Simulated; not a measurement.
CoO: geometry relaxation (part 1 of 3)

The run: geometry relaxation of CoO (slab, 8 atoms in the cell). Method and program: DFT PBEsol, scalar-relativistic, plane waves, PAW, spin-polarised.

The structure derives from an entry of the Crystallography Open Database. The input holds or restrains some coordinates. It belongs to a series of runs on one base structure; here: clean slab, lower half held. Figures and captions count atoms from 1; the log counts them from 0 in places.

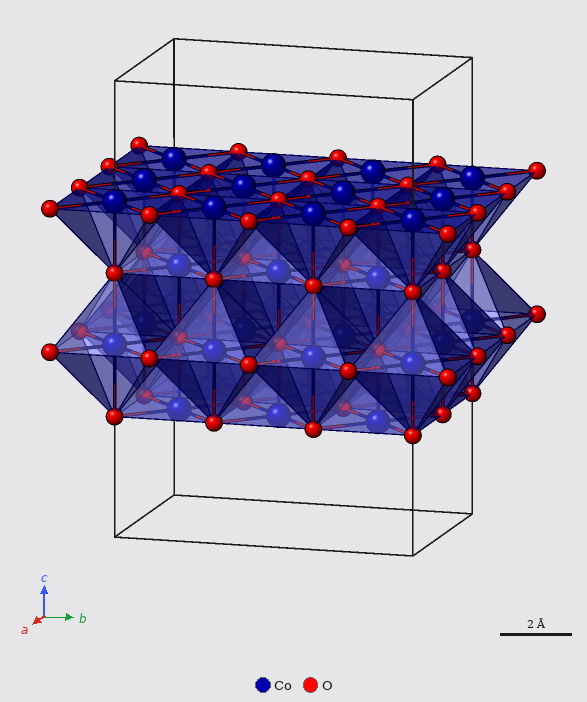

*The input geometry (polyhedral view of the 2 × 3 repeat of the cell, with the vacuum cut short, seen slightly off an axis; polyhedra are completed across the faces of the cell). An atom can appear more than once, as a periodic image.*

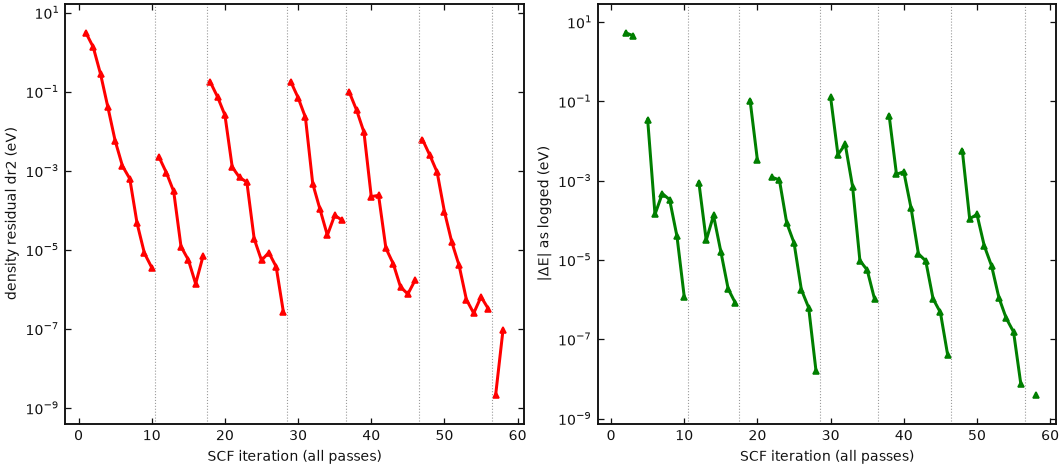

*Convergence of the self-consistent field: density residual dr2 and size of the energy change against the SCF iteration. The dotted lines part the SCF passes of the relaxation: geometry steps, rejected trials and re-solves on a re-selected basis.*

The 7 passes take 2 to 11 iterations each, 58 in all.

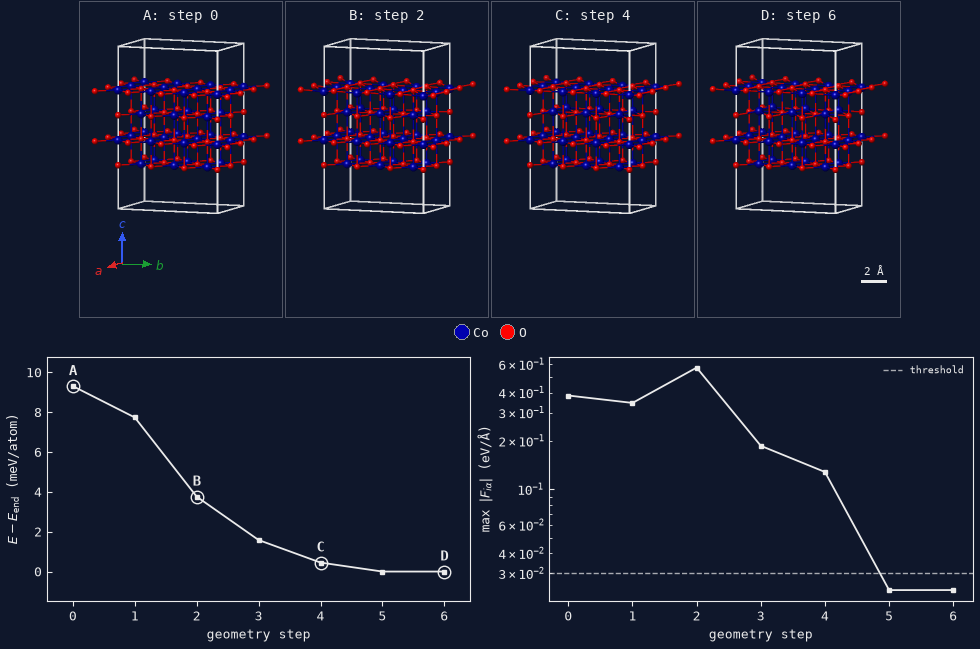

*Frames of the restrained relaxation (ball-and-stick view of the 2 × 3 repeat of the cell, with the vacuum cut short, with bonded neighbours outside it, seen slightly off an axis) above the curves, on which the letters mark them (the first geometry is step 0 here and step 1 in the log).*

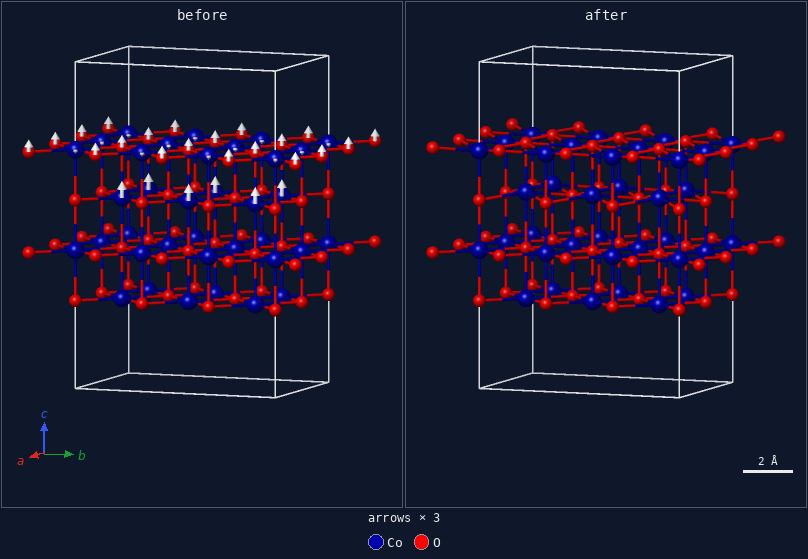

*Before (left) and after (right) the restrained relaxation, at one scale (ball-and-stick view of the 2 × 3 repeat of the cell, with the vacuum cut short, with bonded neighbours outside it, seen slightly off an axis). The white arrows give the displacements, magnified 3 times.*

The energy falls by 9.3 meV per atom in 6 geometry steps. Largest force component left free by the constraints: 0.38 eV/Å at the start, 0.024 eV/Å at the end. Co5 moves most: 0.23 Å. Largest moves by element: Co 0.23 Å, O 0.17 Å. The lattice vectors keep their values. Among the contacts that change: O4–Co5 2.083 → 2.318 Å, Co5–O8 2.083 → 2.021 Å, O6–Co7 2.083 → 2.035 Å, Co5–O6 2.083 → 2.098 Å. Among the angles that change: Co5–O6–Co5 180.0° → 166.7°, O8–Co7–O8 180.0° → 167.5°, Co3–O6–Co5 90.0° → 96.7°. (Atoms are counted from 1 in the order of the input.)

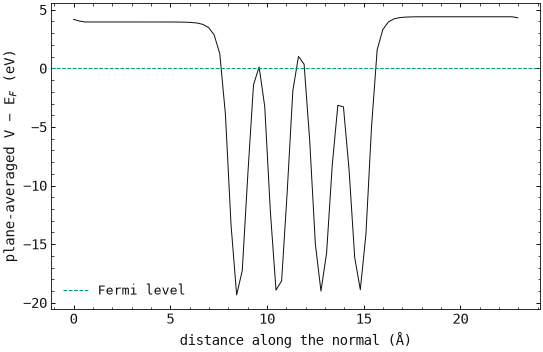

*Plane average of the electrostatic potential energy of an electron across the cell, from the Fermi level.*

The vacuum level lies 4.40 eV above the Fermi level on the upper side and 3.96 eV on the lower.

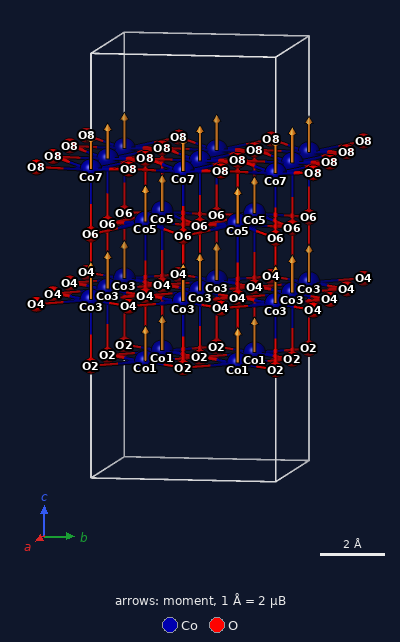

*Magnetic moments of the sites as orange arrows (ball-and-stick view of the 2 × 2 repeat of the cell, with the vacuum cut short, seen slightly off an axis; bonded neighbours outside the cell are drawn too; atoms are numbered from 1 in the order of the input); small moments hardly show. The run is collinear, so the axis drawn is arbitrary.*

Site moments: Co3 (2.49 μB); Co5 (2.42 μB); Co7 (2.36 μB); Co1 (2.33 μB); O6 (0.38 μB); O4 (0.37 μB); O8 (0.33 μB), among others. They are counted near the atoms and needn't add up to the moment of the cell.

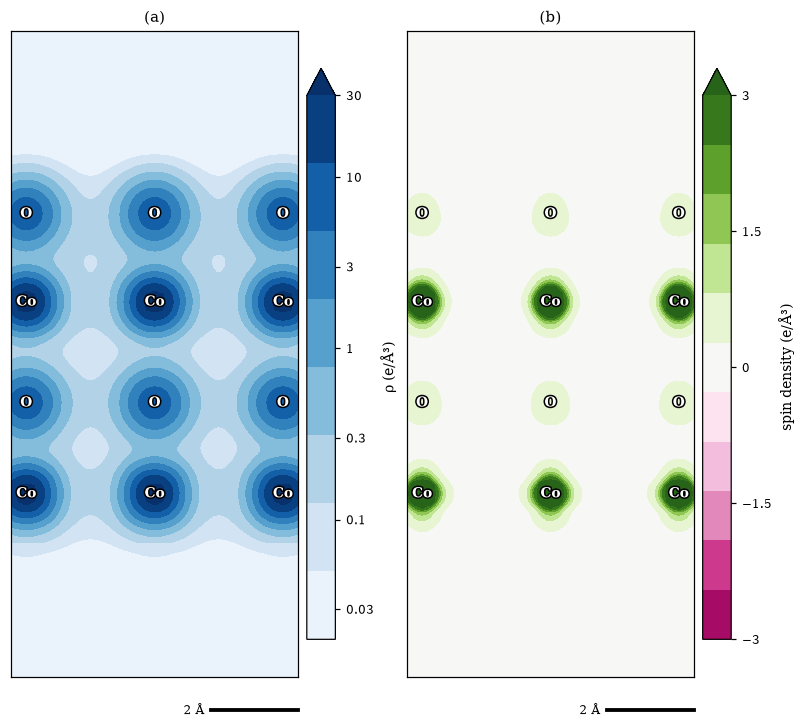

*(a) valence charge density (pseudo); (b) magnetisation density (up minus down) on the (010) plane of the calculation cell, a cut from vacuum to vacuum.*

The section cuts through Co and O sites. Co–O (2.02 Å): ρ is about 0.59 e/Å³ halfway. Co–O (2.08 Å): ρ at the midpoint is about 0.48 e/Å³. Co–O (2.32 Å): the density is about 0.26 e/Å³ at the midpoint. The density dies away to nearly zero in the vacuum. The cell of the calculation (8 atoms) carries 11.6 μB net. In a PAW calculation such maps are meaningful between the atoms, not at the nuclei.

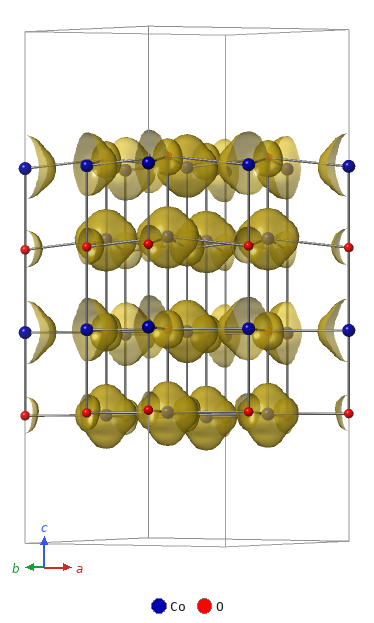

*Isosurface of the spin density (up minus down) at +0.3 e/Å³ (yellow), seen at an oblique angle. Sticks mark near contacts.*

The cell of the calculation (8 atoms) carries 11.6 μB net.

The input and output of the run follow.

**Input**
```yaml
crystal:
  lattice:
    - [2.9464519439, 0.0, 0.0]
    - [0.0, 2.9464519439, 0.0]
    - [0.0, 0.0, 23.2503684499]
  atoms:
    - { symbol: Co, position: [0.5, 0.5, 0.3655856043], spin: 2.57 }
    - { symbol: O, position: [0.0, 0.0, 0.3655856043], spin: 0.32 }
    - { symbol: Co, position: [0.0, 0.0, 0.4551952014], spin: 2.57 }
    - { symbol: O, position: [0.5, 0.5, 0.4551952014], spin: 0.32 }
    - { symbol: Co, position: [0.5, 0.5, 0.5448047986], spin: 2.57 }
    - { symbol: O, position: [0.0, 0.0, 0.5448047986], spin: 0.32 }
    - { symbol: Co, position: [0.0, 0.0, 0.6344143957], spin: 2.57 }
    - { symbol: O, position: [0.5, 0.5, 0.6344143957], spin: 0.32 }
basis:
  ecutwfc: 420
kpoints:
  mp_grid: { grid: [10, 10, 1] }
hamiltonian:
  xc: pbesol
scf:
  occupations: { method: gaussian, width: 0.1 }
output:
  forces: true
  eigenvalues: true
  populations: true
  write_density: true
  write_potential: true
  elf: true
  volumetric_format: npy
magnetization:
  spin_polarized: true
relax:
  adjacent_minimum: "off"
  f_tol: 0.03
  max_steps: 70
  constraints: [{ sites: [0, 1, 2, 3] }]
efield:
  axis: 3
  dipole_correction: true
  ramp_width: 0.04
```

Run as:
```bash
dft run input.yaml --threads 2 --pin off --max-ram 5120MiB --backend cpu --events-out ev --progress --plain --runs-dir out
```

**The program's output**
```
Engine: dft, x86_64-unknown-linux-gnu
Pseudopotentials: kind: paw
Pseudopotential: Co, paw, valence charge 17, recommended cutoff 420 eV (normal), Co.paw
Pseudopotential: O, paw, valence charge 6, recommended cutoff 420 eV (normal), O.paw
Functional definition: PBEsol
  exchange = pbesol_x
  correlation = pbesol_c
Crystal: 8 atoms, lattice volume = 201.850 Å³
Basis set: ecut = 420 eV, 3857 PW (Γ), exchange–correlation on 40×40×320 points (8 copies of the dense FFT grid, shifted against one another)
Bands: 63, of which v1, the nominal top of the filled ones, is band 46 counted from 1 (45 counted from 0)
Symmetry: 8 space group operations
k-points: 21 of 100
Non-local potential: Co, projectors of the file, l = 0: 3, l = 1: 2, l = 2: 3, l = 3: 1
Non-local potential: O, projectors of the file, l = 0: 2, l = 1: 2, l = 2: 1
PAW form: soft (Blöchl's): semilocal exchange-correlation on the pseudo side does not see the compensation charge
PAW frozen core: Co, regenerated for the run's functional, and the local potential with it (the file was generated under x = pbe(κ = 0.804, μ = 0.2195149727645171), c = pbe(β = 0.06672455060314922))
PAW frozen core: O, regenerated for the run's functional, and the local potential with it (the file was generated under x = pbe(κ = 0.804, μ = 0.2195149727645171), c = pbe(β = 0.06672455060314922))
PAW one-centre angular grid: Co, 590 points (default); XC on 64 Gauss nodes
PAW one-centre angular grid: O, 110 points (default); XC on 64 Gauss nodes
Initial density: superposition of atomic densities (neutral atoms: chi_scale 0, normalization atom)
Starting moments: Σ|m| = 11.56 μB on 8 of 8 sites
Initial wavefunctions: pseudopotential atomic-orbital guess
Functional: x = pbesol(κ = 0.804, μ = 0.12345679012345678), c = pbesol(β = 0.046)
```

A run of the PBEsol relaxation behind this (8 atoms in its input) took 4.8 min of wall time on 2 threads of AMD EPYC 7R43 (Zen 3), with a peak memory of 0.76 GiB. The host was shared, and the program was a development build.
